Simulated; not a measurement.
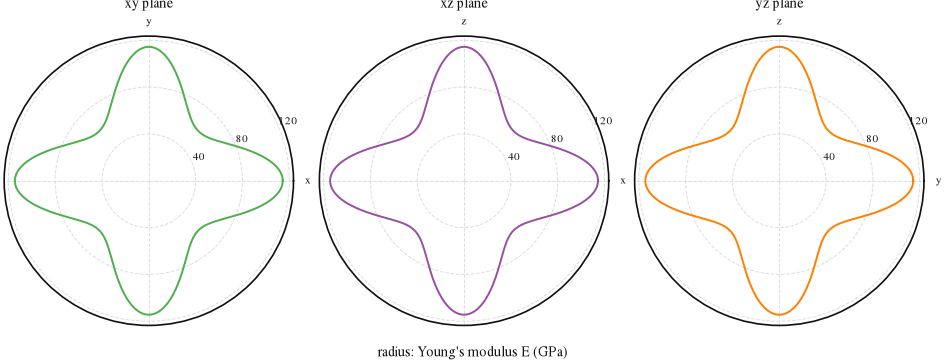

The figure shows the Young's modulus as a function of direction in the xy, xz and yz planes.

How it was computed, with an electronic-structure code: all-electron LAPW DFT, no spin polarisation; elastic constants in Voigt order on the axes of the given cell. Level: LDA.

### For which of these solids was it computed?
A. SnSe, Fm-3m (No. 225), 27.3 Å³/atom
B. C, Fd-3m (No. 227), 5.7 Å³/atom
C. CuI, F-43m (No. 216), 27.9 Å³/atom

A, SnSe: E along x, y, z: 114, 114, 114 GPa. The others give: C, E along x, y, z: 1020, 1020, 1020 GPa; CuI, E along x, y, z: 31, 31, 31 GPa.

For C, limits of the calculation: cell stressed by over 3 GPa.

For CuI, limits of the calculation: cell stressed by over 3 GPa.

For SnSe, limits of the calculation: cell stressed by over 3 GPa.

Run times: 3 timed runs behind this (LDA elastic-constant) needed 27 s to 3.3 min of wall time each, on one thread of Arm Neoverse V1 or Intel Xeon Platinum 8488C (Sapphire Rapids). Shared hosts; development build.
